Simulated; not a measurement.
Ga24P23Cl: geometry relaxation (part 3 of 3)

The same run, continued: Ga24P23Cl (defect cell, 48 atoms in the cell); DFT PBE, scalar-relativistic, plane waves, PAW, spin-polarised; cutoff 420 eV, 2×2×2 k-mesh, Gaussian smearing of 0.05 eV, collinear spins. The structure derives from a Materials Project entry.

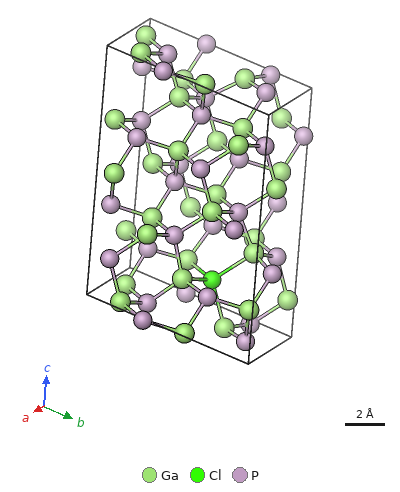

**Figure 1.** The geometry at step 4 of the log (ball-and-stick view of the cell of the calculation, seen slightly off an axis).

## Output, continued
```
--- Relaxed structure (4 steps of the walk, 4 accepted, 0 SCFs on fresh bases) ---
  F+E_penalty+E_count = -109270.35608438 eV   max|allowed force component| = 3.635e-2 eV/Å
  atoms:
    - { symbol: Ga, position: [0.22783157580183377, 0.39584148699299754, 0.16635592580853667] }
    - { symbol: Ga, position: [0.7492568737092863, 0.9163307116104957, 0.16653152078344463] }
    - { symbol: Ga, position: [0.5832242491574391, 0.2510817469341542, 0.3338882106741641] }
    - { symbol: Ga, position: [0.08388867160266239, 0.7508568487552613, 0.3346351827999236] }
    - { symbol: Ga, position: [0.9186766579490075, 0.08417355419916339, 0.5012517132825643] }
    - { symbol: Ga, position: [0.41657004487036065, 0.5825670380241192, 0.500724392907614] }
    - { symbol: Ga, position: [0.2511527852152117, 0.916855990527802, 0.6667748943164009] }
    - { symbol: Ga, position: [0.7507900272064192, 0.4165535647900577, 0.6661314614514496] }
    - { symbol: Ga, position: [0.583836344820091, 0.7493895815800422, 0.8317063151881808] }
    - { symbol: Ga, position: [0.08225461951166979, 0.24818277347113693, 0.832125726389352] }
    - { symbol: Ga, position: [0.9155922768848959, 0.5826266245165648, -0.001743325649398636] }
    - { symbol: Ga, position: [0.41582500009590845, 0.08357189970765252, -0.0009437029998809049] }
    - { symbol: Ga, position: [0.1663948554402262, -0.00022161476440874092, 0.16655230739634935] }
    - { symbol: Ga, position: [0.6920192758411762, 0.48794226550985237, 0.16640148057232232] }
    - { symbol: Ga, position: [0.5066671791604938, 0.858121606118365, 0.351875181131912] }
    - { symbol: Ga, position: [-0.0006294006915259906, 0.3320802383263956, 0.33445209890382566] }
    - { symbol: Ga, position: [0.8353417353910781, 0.6685215568014777, 0.5009193775427591] }
    - { symbol: Ga, position: [0.3339578341605612, 0.16792666603853112, 0.5008981904531095] }
    - { symbol: Ga, position: [0.16608971563126407, 0.49975918812008174, 0.6654510412791221] }
    - { symbol: Ga, position: [0.6670737754486079, 0.0008406426027032544, 0.6674188865983777] }
    - { symbol: Ga, position: [0.5008804920337193, 0.3339101275219985, 0.8319607510454445] }
    - { symbol: Ga, position: [-0.00048512711158072634, 0.8334268838713412, 0.8320665859317365] }
    - { symbol: Ga, position: [0.8313003040096472, 0.16394640259863857, -0.0015882395424786089] }
    - { symbol: Ga, position: [0.32103660829088543, 0.6727447764206003, -0.019300720021393117] }
    - { symbol: Cl, position: [0.43210315901311824, 0.6030735428961753, 0.16614171741576828] }
    - { symbol: P, position: [0.9372868671076626, 0.10453396130900594, 0.16647599128510837] }
    - { symbol: P, position: [0.7715585161974992, 0.4375693072551684, 0.3355668881669113] }
    - { symbol: P, position: [0.268054400866379, 0.9387902820677445, 0.3339597337570913] }
    - { symbol: P, position: [0.10422216441071759, 0.2698523400658877, 0.5003577854349246] }
    - { symbol: P, position: [0.6049724531614297, 0.7693976240097059, 0.5022355980238125] }
    - { symbol: P, position: [0.4376264785924124, 0.10370752748296581, 0.6665181654579413] }
    - { symbol: P, position: [0.9374606941963401, 0.6036178049329571, 0.6662470617414219] }
    - { symbol: P, position: [0.7702210795383617, 0.9358784118054497, 0.8324281742097195] }
    - { symbol: P, position: [0.2692154677893469, 0.4335041478766305, 0.8306552514469425] }
    - { symbol: P, position: [0.10062717560740836, 0.7713943107509271, -0.0008226760521307663] }
    - { symbol: P, position: [0.6024542320901289, 0.26832489849509245, -0.002661174541557121] }
    - { symbol: P, position: [0.3554024912142934, 0.1848430071578087, 0.16645726095689423] }
    - { symbol: P, position: [0.8569874211187749, 0.6872939895859868, 0.16646884582171506] }
    - { symbol: P, position: [0.6887898045913766, 0.023231196937435444, 0.33497034931846287] }
    - { symbol: P, position: [0.18549738400419918, 0.5211969599967075, 0.33562344294556856] }
    - { symbol: P, position: [0.021738454861882528, 0.8549507562738571, 0.5008252341215035] }
    - { symbol: P, position: [0.5208388929378323, 0.3537863380629581, 0.5002760869801274] }
    - { symbol: P, position: [0.35313071664269113, 0.6868389019828742, 0.6665390918290517] }
    - { symbol: P, position: [0.8530201511765432, 0.1868276881662842, 0.6663763941500694] }
    - { symbol: P, position: [0.6872105869804079, 0.5204658445641861, 0.8320436597039532] }
    - { symbol: P, position: [0.1871191917590838, 0.019940135163019512, 0.832692287988536] }
    - { symbol: P, position: [0.016151958756478818, 0.3518745615099337, -0.002841453123265933] }
    - { symbol: P, position: [0.5203697447562948, 0.8547302393762162, -0.0019456934820085425] }
--- Löwdin populations: 48 sites ---
  site symbol       q [e]    m [muB]
     0     Ga     12.8986     0.0000
     1     Ga     12.9681     0.0000
     2     Ga     12.9439     0.0000
     3     Ga     12.9434     0.0000
     4     Ga     12.9456     0.0000
     5     Ga     12.9444     0.0000
     6     Ga     12.9486     0.0000
     7     Ga     12.9486     0.0000
     8     Ga     12.9455     0.0000
     9     Ga     12.9444     0.0000
    10     Ga     12.9434     0.0000
    11     Ga     12.9440     0.0000
    12     Ga     12.9551     0.0000
    13     Ga     12.9339     0.0000
    14     Ga     12.9172     0.0000
    15     Ga     12.9543     0.0000
    16     Ga     12.9527     0.0000
    17     Ga     12.9550     0.0000
    18     Ga     12.9531     0.0000
    19     Ga     12.9532     0.0000
    20     Ga     12.9527     0.0000
    21     Ga     12.9547     0.0000
    22     Ga     12.9543     0.0000
    23     Ga     12.9166     0.0000
    24     Cl      7.0658     0.0000
    25      P      5.0104     0.0000
    26      P      4.9843    -0.0000
    27      P      4.9862    -0.0000
    28      P      5.0070     0.0000
    29      P      4.9873    -0.0000
    30      P      5.0051     0.0000
    31      P      5.0052     0.0000
    32      P      5.0071     0.0000
    33      P      4.9873    -0.0000
    34      P      4.9863    -0.0000
    35      P      4.9842    -0.0000
    36      P      4.9929     0.0000
    37      P      4.9878     0.0000
    38      P      4.9892     0.0000
    39      P      4.9896     0.0000
    40      P      5.0035    -0.0000
    41      P      5.0011     0.0000
    42      P      4.9995     0.0000
    43      P      4.9994     0.0000
    44      P      5.0035    -0.0000
    45      P      5.0011     0.0000
    46      P      4.9896     0.0000
    47      P      4.9892     0.0000
  spilling = 0.003147 (of n_electrons = 434.000000)
settings of this run that can trade accuracy for cost: output.eigenvalues: false. Do not mix this run's numbers with those of runs without the same settings; the input reference describes each key
```

## Trajectory as extended XYZ (Å, eV, eV/Å), 2 of the 4 frames kept, from step=1 to step=4
```
48
Lattice="-5.7626 3.3270 6.3329 5.7626 -3.3270 6.3329 5.7626 9.9811 -6.3329" Properties=species:S:1:pos:R:3:forces:R:3 step=1 energy=-109269.63978
Ga    1.9743    1.0730    3.1490   -0.4332   0.3546  -1.6457
Ga    1.9209    1.1090    9.4997    0.0059  -0.0226   0.0689
Ga    0.0000    4.4360    3.1668    0.0003  -0.0433  -0.0236
Ga    5.7626    1.1090    3.1668    0.0572   0.0608  -0.0287
Ga   -1.9209    7.7631    3.1668   -0.0333   0.0527   0.0045
Ga    3.8417    4.4360    3.1668    0.0013   0.0444  -0.0050
Ga    7.6834    4.4360    3.1668   -0.0099  -0.0061  -0.0103
Ga    1.9209    7.7631    3.1668   -0.0064  -0.0002  -0.0115
Ga    5.7626    7.7631    3.1668   -0.0518   0.0089   0.0054
Ga    5.7626    7.7631   -3.1661   -0.0496  -0.0318  -0.0494
Ga   -1.9209    1.1090    9.4997    0.0174  -0.0851  -0.0090
Ga   -1.9209    1.1090    3.1668    0.0518   0.0281  -0.0852
Ga    0.0000    2.2180    0.0003    0.0203  -0.0001   0.0201
Ga   -0.0579    2.2048    6.3376   -0.9938   1.0863   0.6652
Ga    3.8762    2.2296    6.3570    1.0626   0.7052   0.3482
Ga    3.8417    2.2180    0.0004   -0.0233   0.0119  -0.0564
Ga    1.9209    5.5450    6.3333    0.0001   0.0142   0.0455
Ga    1.9209    5.5450    0.0003    0.0234   0.0220   0.0224
Ga    5.7626    5.5450    0.0003    0.0173  -0.1064   0.0518
Ga    0.0000    8.8721    0.0003    0.0403   0.0207   0.0317
Ga    3.8417    8.8721    0.0004   -0.0632  -0.0252   0.0632
Ga    9.6043    5.5450    0.0004   -0.0261  -0.0446   0.0237
Ga   -3.8417    2.2180    6.3333   -0.0645   0.0298  -0.0611
Ga    1.8851   -1.1280    6.3092    0.3879  -1.7888   0.9676
Cl    1.8757    1.0503    5.5367    0.1384   0.3721  -0.0302
P    -3.8417    4.4360    5.5346    0.0120  -0.0001   0.0312
P     0.0000    4.4360    5.5346    0.0515  -0.2544   0.0098
P     5.7626    1.1090    5.5346   -0.0476  -0.0139  -0.0370
P     3.8417    4.4360   -0.7983    0.0129  -0.0004  -0.0051
P     3.8417    4.4360    5.5346   -0.0435  -0.1244  -0.0112
P     1.9209    7.7631   -0.7983   -0.0131   0.0001  -0.0001
P     1.9209    7.7631    5.5346    0.0001   0.0204   0.0050
P     5.7626    7.7631    5.5346    0.0175   0.0382  -0.0039
P     5.7626    7.7631   -0.7983   -0.1782  -0.0084  -0.1417
P     3.8417   -2.2180    5.5346   -0.1799   0.1769  -0.0326
P    -1.9209    1.1090    5.5346   -0.1694  -0.1476  -0.1220
P     0.0000    2.2180    2.3682    0.3246  -0.1877   0.2695
P     0.0000    2.2180    8.7011   -0.0491  -0.0081  -0.1245
P    -1.9209    5.5450    2.3682    0.0244  -0.0154  -0.0044
P     3.8417    2.2180    2.3682    0.1181  -0.0041   0.0792
P     7.6834    2.2180    2.3682   -0.0042  -0.0088   0.0310
P     1.9209    5.5450    2.3682   -0.0239   0.0078   0.0013
P     5.7626    5.5450    2.3682    0.0082  -0.0130  -0.0162
P     0.0000    8.8721    2.3682    0.0171  -0.0048  -0.0107
P     3.8417    8.8721    2.3682    0.0090   0.0126   0.0140
P     3.8417    8.8721   -3.9648   -0.0083   0.0158   0.0185
P     1.9209   -1.1090    2.3682    0.0651  -0.1680   0.0446
P     1.9209   -1.1090    8.7011   -0.0126   0.0296  -0.2966
48
Lattice="-5.7626 3.3270 6.3329 5.7626 -3.3270 6.3329 5.7626 9.9811 -6.3329" Properties=species:S:1:pos:R:3:forces:R:3 step=4 energy=-109270.35608
Ga    1.9268    1.1014    2.8962    0.0092  -0.0034  -0.0030
Ga    1.9224    1.1063    9.4934   -0.0045   0.0036  -0.0231
Ga    0.0101    4.4376    3.1691    0.0053   0.0094  -0.0015
Ga    5.7718    1.1210    3.1672    0.0099  -0.0032  -0.0094
Ga   -1.9204    7.7794    3.1766   -0.0006   0.0056  -0.0034
Ga    3.8420    4.4455    3.1564    0.0004   0.0065   0.0021
Ga    7.6785    4.4403    3.1743   -0.0017   0.0062  -0.0046
Ga    1.9126    7.7607    3.1741   -0.0034  -0.0024   0.0003
Ga    5.7468    7.7505    3.1761   -0.0093  -0.0028  -0.0024
Ga    5.7514    7.7535   -3.1772   -0.0041   0.0002   0.0031
Ga   -1.9288    1.0904    9.4992    0.0053  -0.0071  -0.0071
Ga   -1.9201    1.0960    3.1686   -0.0028  -0.0084  -0.0010
Ga   -0.0004    2.2167   -0.0024   -0.0133   0.0102  -0.0106
Ga   -0.2171    2.3398    6.4188    0.0191  -0.0069  -0.0022
Ga    4.0530    2.3428    6.4147    0.0062   0.0020  -0.0027
Ga    3.8446    2.2313   -0.0190    0.0099   0.0057  -0.0079
Ga    1.9253    5.5547    6.3516   -0.0025  -0.0007   0.0123
Ga    1.9297    5.5519    0.0062    0.0083   0.0042  -0.0023
Ga    5.7575    5.5318    0.0025    0.0029  -0.0142   0.0068
Ga    0.0068    8.8781    0.0031    0.0086   0.0039   0.0064
Ga    3.8321    8.8594    0.0179   -0.0049   0.0018   0.0061
Ga    9.6003    5.5305    0.0055   -0.0034  -0.0089  -0.0024
Ga   -3.8548    2.2045    6.3129   -0.0051  -0.0089  -0.0083
Ga    1.9155   -1.3628    6.4158    0.0051  -0.0013  -0.0050
Cl    1.9426    1.0895    5.5035    0.0060  -0.0003   0.0006
P    -3.8395    4.4322    5.5435    0.0187  -0.0131   0.0139
P     0.0091    4.4605    5.5322   -0.0018  -0.0217   0.0016
P     5.7896    1.1017    5.5279   -0.0185   0.0091   0.0049
P     3.8378    4.4431   -0.7997   -0.0012   0.0149  -0.0009
P     3.8417    4.4658    5.5232   -0.0060  -0.0239   0.0043
P     1.9166    7.7635   -0.7928   -0.0148  -0.0108   0.0083
P     1.9155    7.7606    5.5403    0.0055   0.0364   0.0081
P     5.7515    7.7574    5.5329   -0.0128   0.0028  -0.0020
P     5.7334    7.7442   -0.8102    0.0168   0.0104   0.0022
P     3.8606   -2.2399    5.5277   -0.0244  -0.0046   0.0012
P    -1.9408    1.0851    5.5314    0.0188   0.0071   0.0033
P    -0.0236    2.2289    2.3672    0.0026  -0.0004   0.0360
P    -0.0186    2.2261    8.7256   -0.0113   0.0056  -0.0210
P    -1.9050    5.5577    2.3878   -0.0008  -0.0008  -0.0130
P     3.8686    2.2330    2.3500   -0.0114  -0.0173   0.0270
P     7.6875    2.2267    2.3803   -0.0035  -0.0175  -0.0037
P     1.9202    5.5491    2.3707   -0.0187  -0.0046  -0.0076
P     5.7640    5.5425    2.3649    0.0130   0.0114  -0.0089
P     0.0011    8.8676    2.3652   -0.0103  -0.0169  -0.0081
P     3.8338    8.8595    2.3789    0.0157   0.0163   0.0085
P     3.8351    8.8674   -3.9621   -0.0062   0.0105  -0.0132
P     1.9183   -1.1453    2.3487    0.0131   0.0185   0.0302
P     1.9156   -1.1318    8.7207   -0.0028  -0.0020  -0.0119
```

The run was set up as follows.

## The input
```yaml
crystal:
  lattice:
    - [-5.762578, 3.327026, 6.332933]
    - [5.762578, -3.327026, 6.332933]
    - [5.762578, 9.981078, -6.332932]
  atoms:
    - { symbol: Ga, position: [0.2435947556, 0.4199242146, 0.1662822123], spin: 0.5 }
    - { symbol: Ga, position: [0.750027, 0.916694, 0.166667] }
    - { symbol: Ga, position: [0.583361, 0.250028, 0.333333] }
    - { symbol: Ga, position: [0.083361, 0.750028, 0.333333] }
    - { symbol: Ga, position: [0.916694, 0.083361, 0.5] }
    - { symbol: Ga, position: [0.416694, 0.583361, 0.5] }
    - { symbol: Ga, position: [0.250027, 0.916694, 0.666667] }
    - { symbol: Ga, position: [0.750027, 0.416694, 0.666667] }
    - { symbol: Ga, position: [0.583361, 0.750028, 0.833333] }
    - { symbol: Ga, position: [0.083361, 0.250028, 0.833333] }
    - { symbol: Ga, position: [0.916694, 0.583361, 0.0] }
    - { symbol: Ga, position: [0.416694, 0.083361, 0.0] }
    - { symbol: Ga, position: [0.166694, 2.7e-05, 0.166667] }
    - { symbol: Ga, position: [0.6685546673, 0.4953460915, 0.1631640391], spin: 0.5 }
    - { symbol: Ga, position: [0.5012720126, 0.8382305189, 0.3356996422], spin: 0.5 }
    - { symbol: Ga, position: [2.8e-05, 0.333361, 0.333333] }
    - { symbol: Ga, position: [0.833361, 0.666694, 0.5] }
    - { symbol: Ga, position: [0.333361, 0.166694, 0.5] }
    - { symbol: Ga, position: [0.166694, 0.500027, 0.666667] }
    - { symbol: Ga, position: [0.666694, 2.7e-05, 0.666667] }
    - { symbol: Ga, position: [0.500028, 0.333361, 0.833333] }
    - { symbol: Ga, position: [2.8e-05, 0.833361, 0.833333] }
    - { symbol: Ga, position: [0.833361, 0.166694, 0.0] }
    - { symbol: Ga, position: [0.3315809385, 0.6616886017, -0.0029765285], spin: 0.5 }
    - { symbol: Cl, position: [0.4346854878, 0.5998799113, 0.1602979147], spin: 0.5 }
    - { symbol: P, position: [0.936972, 0.103639, 0.166667] }
    - { symbol: P, position: [0.770306, 0.436973, 0.333333] }
    - { symbol: P, position: [0.270306, 0.936973, 0.333333] }
    - { symbol: P, position: [0.103639, 0.270306, 0.5] }
    - { symbol: P, position: [0.603639, 0.770306, 0.5] }
    - { symbol: P, position: [0.436972, 0.103639, 0.666667] }
    - { symbol: P, position: [0.936972, 0.603639, 0.666667] }
    - { symbol: P, position: [0.770306, 0.936973, 0.833333] }
    - { symbol: P, position: [0.270306, 0.436973, 0.833333] }
    - { symbol: P, position: [0.103639, 0.770306, 0.0] }
    - { symbol: P, position: [0.603639, 0.270306, 0.0] }
    - { symbol: P, position: [0.353639, 0.186972, 0.166667] }
    - { symbol: P, position: [0.853639, 0.686972, 0.166667] }
    - { symbol: P, position: [0.686973, 0.020306, 0.333333] }
    - { symbol: P, position: [0.186973, 0.520306, 0.333333] }
    - { symbol: P, position: [0.020306, 0.853639, 0.5] }
    - { symbol: P, position: [0.520306, 0.353639, 0.5] }
    - { symbol: P, position: [0.353639, 0.686972, 0.666667] }
    - { symbol: P, position: [0.853639, 0.186972, 0.666667] }
    - { symbol: P, position: [0.686973, 0.520306, 0.833333] }
    - { symbol: P, position: [0.186973, 0.020306, 0.833333] }
    - { symbol: P, position: [0.020306, 0.353639, 0.0] }
    - { symbol: P, position: [0.520306, 0.853639, 0.0] }
magnetization:
  spin_polarized: true
basis:
  ecutwfc: 420
  fft_grid_basis: typed
kpoints:
  mp_grid: { grid: [2, 2, 2] }
hamiltonian:
  xc: pbe
  pseudopotentials: { kind: paw }
scf:
  occupations: { method: gaussian, width: 0.05 }
output:
  forces: true
  stress: false
  eigenvalues: false
  bader: false
  write_density: false
  volumetric_format: npy
  populations: true
relax:
  adjacent_minimum: "off"
  max_steps: 30
  f_tol: 0.05
```

Launch command:
```bash
dft run input.yaml --threads 8 --pin off --max-ram 16384MiB --backend cpu --events-out ev --progress --plain --runs-dir out
```

## Summary

| quantity | value |
| --- | --- |
| outcome | converged |
| electrons treated | 434 |
| free energy | −109270.3561 eV |
| Fermi energy | 8.697 eV |
| net moment of the cell | 0.00 μB |
| integrated absolute moment | 0.00 μB |
| final volume | 971.33 Å³ |
| largest force (length of the vector) at the end | 0.038 eV/Å |
| hardware | 8 threads of Intel Xeon (Granite Rapids), 32 GiB of memory available, shared host |
| wall time | 1.7 min (CPU time 12 min) |
| peak memory | 10 GiB |

## Remarks

The program warns: some starting moments were not kept.
